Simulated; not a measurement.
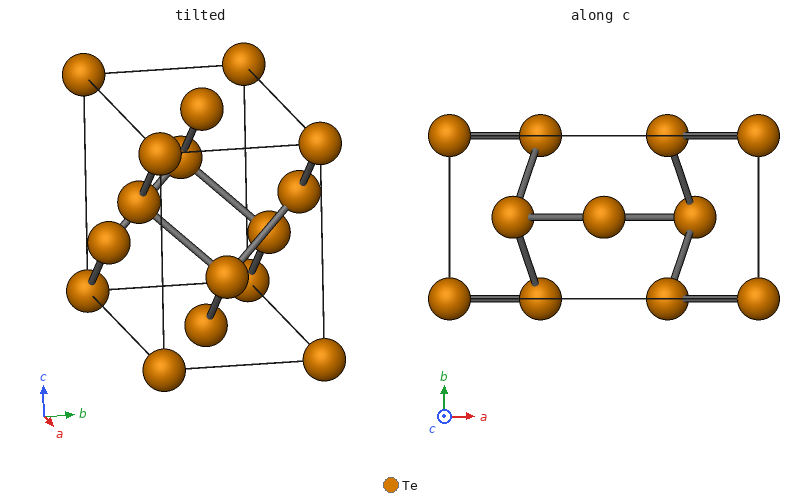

An orthographic ball-and-stick view of the structure, slightly off an axis and along the c axis. Lines trace the edges of the conventional unit cell.

Description:

The element is tellurium. The lattice is base-centred monoclinic and the space group C2/m (No. 12). The cell holds six atoms. Te takes two kinds of site: 4i with three Te in a trigonal pyramidal arrangement; 2a with two Te in a linear arrangement. The contacts within bonding distance build Te layers parallel to (20-1).

Origin of the cell: a structure listed in the Materials Project. The cell was then strained or its atoms displaced on purpose. A calculation with the program used it as input.

Cost: the PBE single point behind this (3 atoms in its input) took 76 s of wall time on one thread (processor not recorded). The program was a development build.
